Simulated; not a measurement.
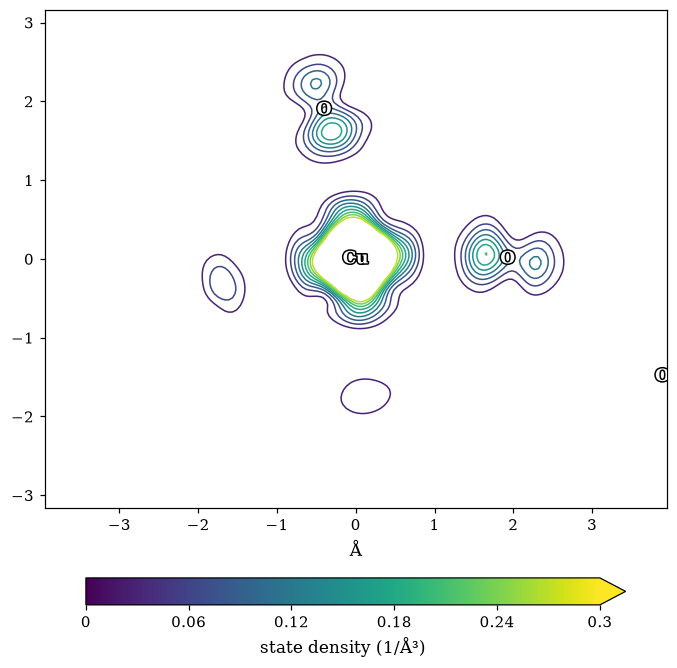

*Cu on an aluminium site in Al2O3 (40-site supercell, relaxed). Density of the Kohn–Sham states between +0.47 and +0.57 eV from the Fermi level (set midway between the highest filled and lowest empty level), scaled to one electron: a map on a plane through the defect site (centre) and two of its neighbours; periodic copies of the defect may show near the edges.*

Host space group R-3c; k mesh 3×3×3, Gaussian smearing of 0.05 eV; spin-polarised. Periodic copies of the defect are only 7.0 Å apart, so its states may overlap. The defect started at one place with small seeded moments; other sites and spin states weren't tried.

The calculation used an electronic-structure code, DFT PBE, scalar-relativistic, plane waves, PAW.

In a PAW calculation such maps are meaningful between the atoms, not at the nuclei.

> Is this a localised defect state, and where does it sit?

The summed density of these states is localised: about 90 % of it stands above the even share that like atoms far from the site hold, and about 90 % lies on the seven atoms within 2.1 Å of the site, out of 40. The largest shares are on the Cu atom at the site (45 %), three O atoms 2.0 Å from the site (25 % together) and three O atoms 1.9 Å from the site (20 % together).
- Shares are sums over atomic cells sized by the Bader volumes.
- Projected on a minimal set of atomic orbitals, a measure other than the cells, its character is O 2p (55 %) and Cu 3d (40 %).
- The window holds 2 spin-orbitals, empty, all of one spin.
- The perfect supercell's gap on this k mesh is 6.2 eV (semilocal functionals narrow gaps, and a coarse mesh can miss the band edges).

Time and hardware: 4 timed runs behind this (inputs of 40 atoms) took 7.9 s to 6.4 min of wall time each, on 4 threads of AMD EPYC 7R43 (Zen 3). Launch command: `dft run input.yaml --threads 4 --pin off --max-ram 10240MiB --backend cpu --events-out ev --progress --plain --runs-dir out`. The hosts were shared, so the times are rough. The program was a development build.
